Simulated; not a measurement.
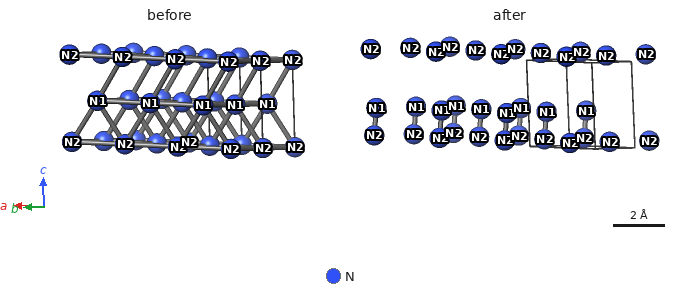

The structure of a crystal of N (set up in P-1) before (left) and after (right) a relaxation, at one scale.

Style: ball-and-stick. Shown: the cell of the calculation, reduced to other axes, repeated 3 × 2 × 1 with one cell outlined, from a free direction. Lengths and directions refer to the drawn axes.

Case: all atoms moved at random, sigma 0.05 Å for each component, cell strained at random, sigma 0.03; relaxed back.

Method: DFT LDA, scalar-relativistic, plane waves, PAW.

Input
```yaml
crystal:
  lattice:
    - [0.0468764591, -1.4986215434, -1.5550558393]
    - [-1.4776676122, 0.0134924223, -1.5216718025]
    - [1.5497516615, 1.4705534822, -3.1289200766]
  atoms:
    - { symbol: "N", position: [0.4981145481, 0.5028987313, 0.4923669551] }
    - { symbol: "N", position: [0.0018854519, -0.0028987313, 0.0076330449] }
basis:
  ecutwfc: 420
kpoints:
  mp_grid: { grid: [18, 18, 18] }
hamiltonian:
  xc: lda
scf:
  occupations: { method: gaussian, width: 0.15 }
output:
  forces: true
  stress: true
  eigenvalues: true
relax:
  adjacent_minimum: "off"
  f_tol: 0.01
  max_steps: 80
  cell: { stress_tol: 0.1 }
```

Command:
```bash
dft run input.yaml --threads 1 --pin off --max-ram 2560MiB --backend cpu --events-out ev --progress --plain --runs-dir out
```

> Describe what moved and what it gained.

The run was cut off at its time limit before it had confirmed the relaxation, so the last structure need not be the relaxed one. Over 13 geometry steps the energy falls by 7.187 eV per cell of the calculation. The largest force component goes from 0.36 to 0.15 eV/Å. Pressure: 1.74 GPa at the start and −1.70 GPa at the end. The largest moves relative to the cell, 0.77 Å, are those of N1 and N2. N1 goes along [3 −1 −1]. The volume changes by +49.5 %, with a 2.121 → 2.613 Å (+23.2 %), b 2.148 → 2.641 Å (+23.0 %), c 3.681 → 3.735 Å (+1.5 %), α 74.2° → 71.1°, β 88.4° → 88.5°, γ 60.8° → 60.3°. Some distances before and after: N1–N2 2.135 → 3.709 Å, N1–N2 (another image) 2.064 → 1.092 Å, N1–N2 (another image) 2.106 → 2.790 Å, N1–N1 2.148 → 2.641 Å. The space group stays P-1 (No. 2).

Cost: the LDA cell relaxation behind this (2 atoms in its input) was stopped at its time limit after 5.6 min of wall time on one thread of Arm Neoverse V2, with a peak memory of 0.76 GiB. The host was shared with other jobs. The program was a development build.
